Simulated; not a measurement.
# Calculations on NbRh

## 1. Relaxation

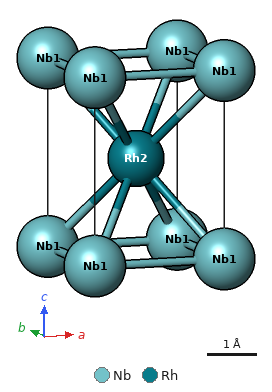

This is the input geometry for a relaxation of solid NbRh (set up in P4/mmm). Style: ball-and-stick. Shown: the cell of the calculation, slightly off an axis.

Case: biaxial strain in the a-b plane of -1.5 %; c and atoms relaxed.

These are results of DFT PBE, scalar-relativistic, plane waves, PAW, not measurements.

Input
```yaml
crystal:
  lattice:
    - [2.8200701855, 0.0, 0.0]
    - [0.0, 2.8200701855, 0.0]
    - [0.0, 0.0, 3.9084490149]
  atoms:
    - { symbol: Nb, position: [0.0, 0.0, 0.0] }
    - { symbol: Rh, position: [0.5, 0.5, 0.5] }
basis:
  ecutwfc: 420
kpoints:
  mp_grid: { grid: [14, 14, 12] }
hamiltonian:
  xc: pbe
scf:
  occupations: { method: gaussian, width: 0.1 }
output:
  forces: true
  stress: true
  eigenvalues: true
relax:
  adjacent_minimum: "off"
  f_tol: 0.008
  max_steps: 40
  cell: { stress_tol: 0.05, fix: [a, b, gamma] }
```

**Predict the outcome.**

The atoms keep their places relative to the cell (all moves are under 0.005 Å). The volume changes by +0.6 %, with a = b unchanged at 2.820 Å, c 3.908 → 3.931 Å (+0.6 %). Among the contacts that change: Nb1–Rh2 2.792 → 2.800 Å. The space group stays P4/mmm (No. 123). After 1 accepted move (3 points after the start) the energy has fallen by 0.6 meV per atom. All forces vanish by symmetry, so only the cell relaxes. The pressure goes from 4.66 to 3.26 GPa. The line search rejected the trial step at point 1 of the run, counted from 0. The SCF was repeated once at an unchanged geometry on a basis and grid sized afresh for the cell, which shifted the energy by less than 0.05 meV per atom at most. The run took of the order of 27 core-seconds on a shared host.

## 2. Relaxation

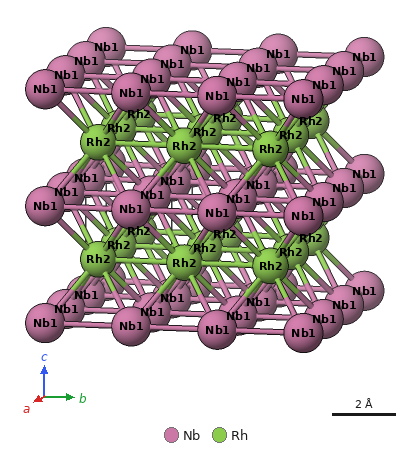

Starting structure of a crystal of NbRh (set up in P4/mmm). Style: ball-and-stick. Shown: the cell of the calculation, repeated 3 × 3 × 2 with one cell outlined, slightly off an axis.

Method: DFT PBE, scalar-relativistic, plane waves, PAW.

The input:
```yaml
crystal:
  lattice:
    - [2.842, 0.0, 0.0]
    - [0.0, 2.842, 0.0]
    - [0.0, 0.0, 3.809]
  atoms:
    - { symbol: Nb, position: [0.0, 0.0, 0.0] }
    - { symbol: Rh, position: [0.5, 0.5, 0.5] }
basis:
  ecutwfc: 420
kpoints:
  mp_grid: { grid: [14, 14, 12] }
hamiltonian:
  xc: pbe
scf:
  occupations: { method: gaussian, width: 0.1 }
output:
  forces: true
  stress: true
  eigenvalues: true
relax:
  adjacent_minimum: "off"
  f_tol: 0.005
  max_steps: 80
  cell: { stress_tol: 0.05 }
```

Where does the relaxation end?

The energy falls by 11.8 meV per atom in 2 accepted moves (4 points after the start). All forces vanish by symmetry, so only the cell relaxes. The pressure goes from 7.55 to −0.04 GPa. The line search rejected the trial step at point 1 of the run, counted from 0. At 1 point the geometry stayed and the basis and grid were re-selected for the new cell (energy shift of 0.2 meV per atom at most each time). The atoms keep their places relative to the cell (all moves are under 0.005 Å). Cell: a = b 2.842 → 2.863 Å (+0.7 %), c 3.809 → 3.874 Å (+1.7 %). Volume +3.2 %. Some distances before and after: Nb1–Rh2 2.769 → 2.802 Å, Nb1–Nb1 2.842 → 2.863 Å, Rh2–Rh2 2.842 → 2.863 Å. The space group stays P4/mmm (No. 123).

History of the run:

```csv
step,"E − E(0), meV/atom","pressure, GPa","volume, Å³/atom",note
0,0.00,7.55,15.383,
1,16.68,-10.15,16.709,rejected
2,-11.49,-0.64,15.919,
3,-11.61,-0.04,15.876,
4,-11.83,-0.04,15.876,"same geometry, new basis"
```

After the run, drawn alike:

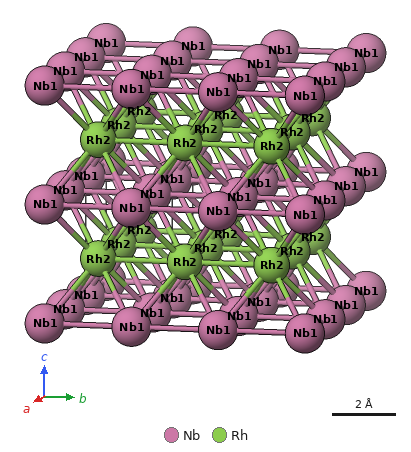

## 3. A change

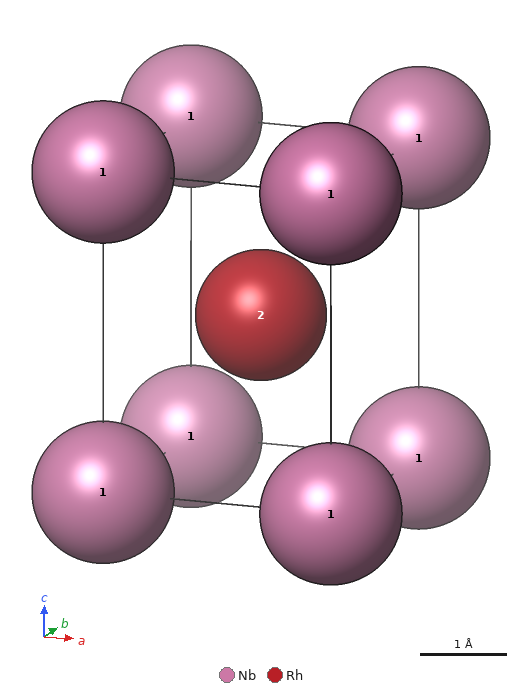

The starting point is crystalline NbRh (set up in P4/mmm). Style: spheres-only. Shown: the cell of the calculation, slightly off an axis.

Theory: DFT PBE, scalar-relativistic, plane waves, PAW. Set-up: plane-wave cutoff 420 eV; k-point mesh 14 × 14 × 12; occupations gaussian; smearing width 0.1 eV; no spin polarisation.

Now this is done to it. Biaxial strain in the a–b plane, −4.5 %, is applied. The c axis and the atoms are relaxed.

What is the effect?

Answer. The volume changes by −4.9 %, with a = b 2.863 → 2.734 Å (−4.5 %), c 3.874 → 4.037 Å (+4.2 %). No atom moves by more than 0.005 Å relative to the cell. Among the bonded contacts that change: Nb–Nb 2.863 → 2.734 Å, Rh–Rh 2.863 → 2.734 Å, Nb–Rh 2.802 → 2.795 Å. The space group stays P4/mmm (No. 123). It costs 74.3 meV per atom. Pressure: 0.0 GPa before, 12.2 GPa after. The principal stresses (compression positive) are 0.0 GPa along c and 18.3 GPa across it.

Drawn alike, the variant:

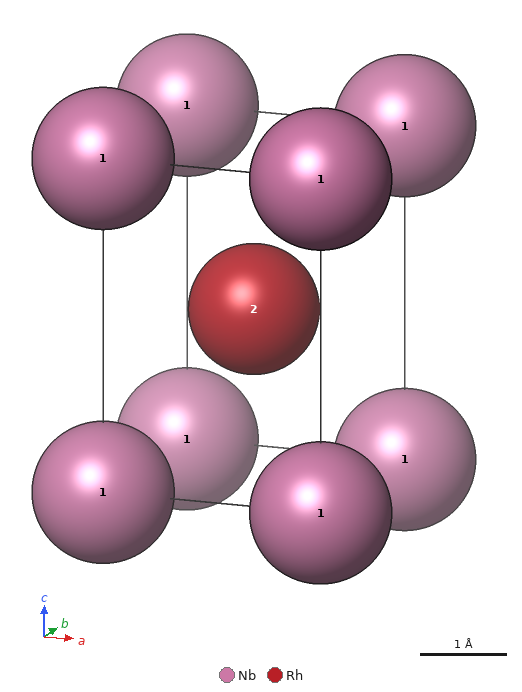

## 4. A change

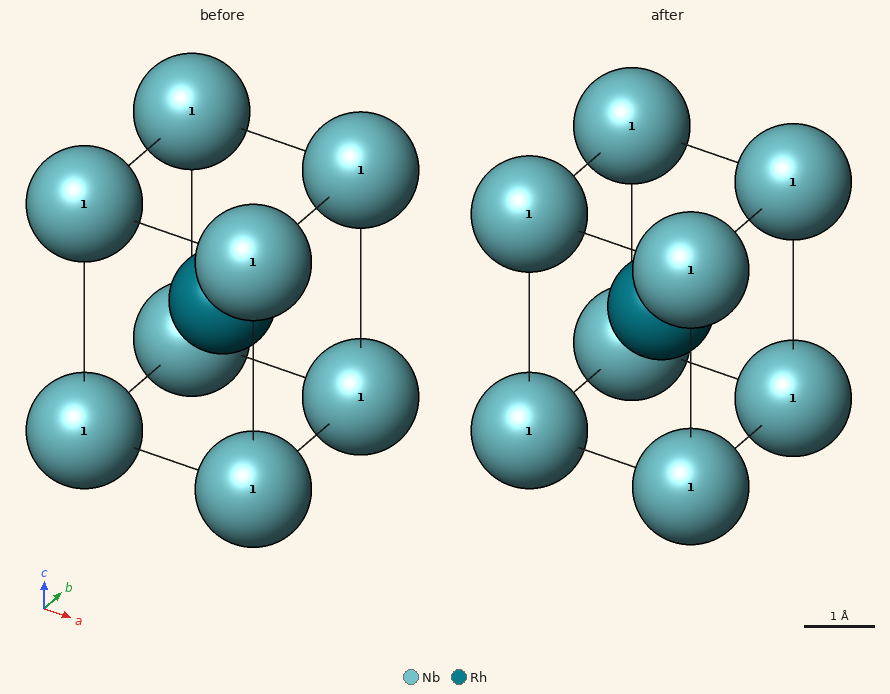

Left: a crystal of NbRh (set up in P4/mmm). Right: the same structure after one change, at the same scale. Style: spheres-only. Shown: the cell of the calculation, from a free direction.

Theory: DFT PBE, scalar-relativistic, plane waves, PAW. Set-up: plane-wave cutoff 420 eV; k-point mesh 14 × 14 × 12; occupations gaussian; smearing width 0.1 eV; no spin polarisation.

Which change leads from the left to the right?

Equal strain along all axes, −4.5 %, is applied. Symmetry leaves the atoms no freedom, so this is a single point.

What does the change do?

Near-neighbour distances before and after: Nb–Nb 2.863 → 2.734 Å, Rh–Rh 2.863 → 2.734 Å, Nb–Rh 2.802 → 2.676 Å. The space group stays P4/mmm (No. 123). The energy rises by 232 meV per atom. Pressure: 0.0 GPa before, 41.2 GPa after. The principal stresses (compression positive) are 43.3 GPa along c and 40.2 GPa across it. All forces vanish by symmetry.

## 5. Series

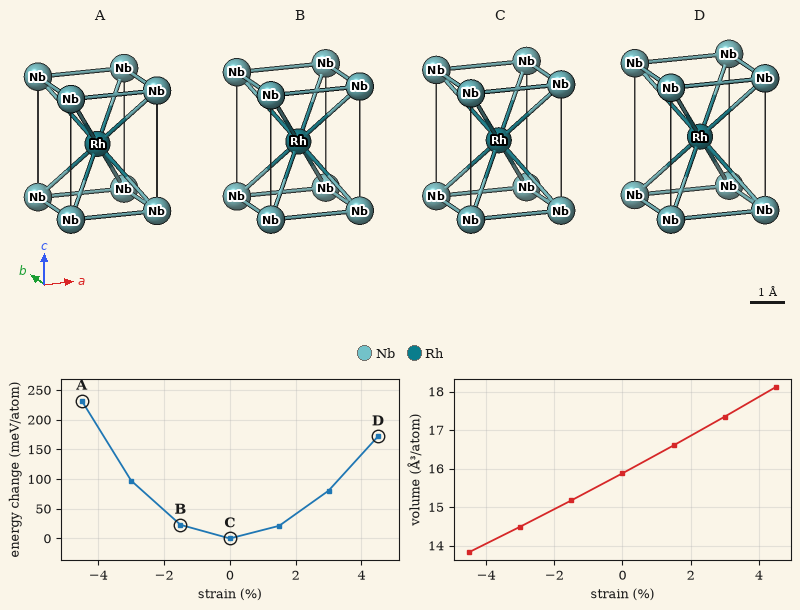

Members of a series of calculations on a crystal of NbRh (set up in P4/mmm), marked on the first curve. Style: ball-and-stick. Shown: the cell of the calculation, slightly off an axis.

Method: DFT PBE, scalar-relativistic, plane waves, PAW. Set-up: plane-wave cutoff 420 eV; k-point mesh 14 × 14 × 12; occupations gaussian; smearing width 0.1 eV; no spin polarisation.

Which kind of strain is it, and how does the structure respond?

Equal strain along all axes, cell held, atoms relaxed. A (strain −4.5 %): energy change 232 meV/atom, volume 13.83 Å³ per atom. B (strain −1.5 %): energy change 23.0 meV/atom, volume 15.17 Å³ per atom. C (strain 0.0 %): energy change 0.0 meV/atom, volume 15.88 Å³ per atom. D (strain 4.5 %): energy change 172 meV/atom, volume 18.12 Å³ per atom. The rest compares A with D. Cell: a = b 2.734 → 2.992 Å (+9.4 %), c 3.699 → 4.048 Å (+9.4 %). Volume +31.0 %. Among the bonded contacts that change: Nb–Nb 2.734 → 2.992 Å, Rh–Rh 2.734 → 2.992 Å, Nb–Rh 2.676 → 2.928 Å.
